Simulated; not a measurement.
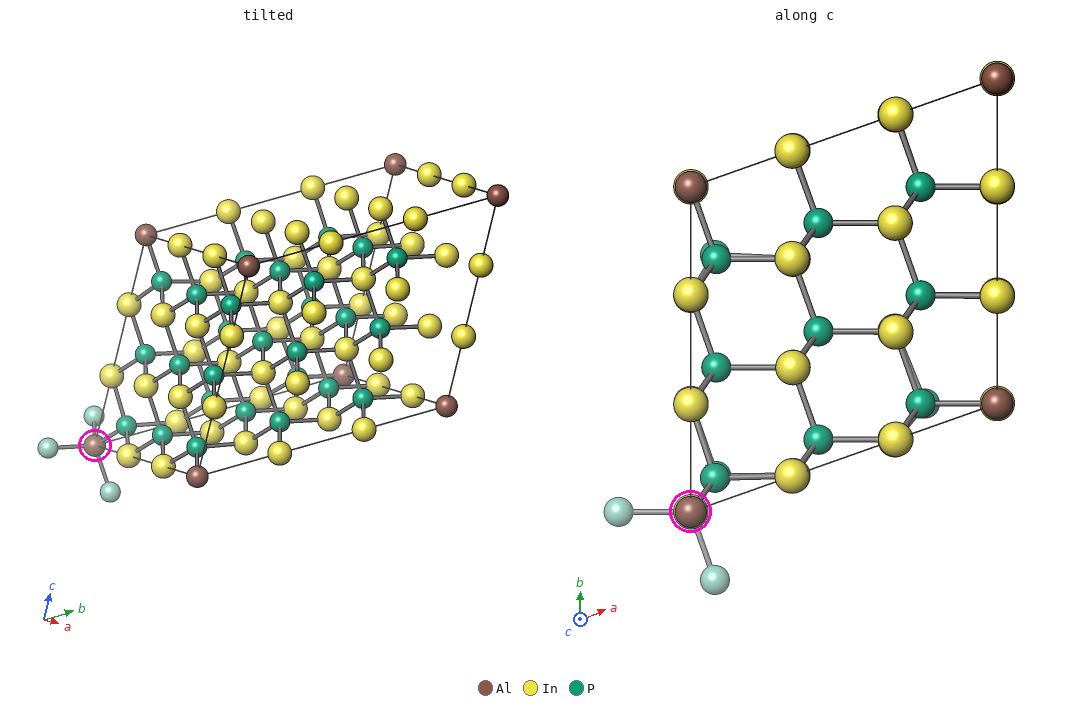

The image is a ball-and-stick drawing of a crystal, viewed slightly off an axis and along the c axis. One simulation cell is framed, with atoms on its boundary repeated. The neighbours of the ringed atom that lie outside the box are added in fainter colours.

Pairs joined by sticks: Al–P up to 2.96 Å, In–P up to 3.20 Å (cut-off distances).

The composition is AlIn26P27.

> What lies around In?

Four P in a tetrahedral arrangement.

> Give the element and the coordination of the marked atom.

It is the only aluminium atom in the cell, bonded to four P in a tetrahedral arrangement.

> What kind of network do the bonds form?

The bonds build a three-dimensional framework.

Origin of the cell: a structure as deposited in the Crystallography Open Database, repeated into a supercell with a point defect put in. The atoms were relaxed in a fixed cell with DFT, PBE, plane-wave PAW, scalar-relativistic, frozen cores.

The run behind this (54 atoms in its input) took 2.6 min of wall time on 4 threads of Intel Xeon 6975P-C (Granite Rapids), with a peak memory of 6.3 GiB. The host was shared, and the program was a development build.
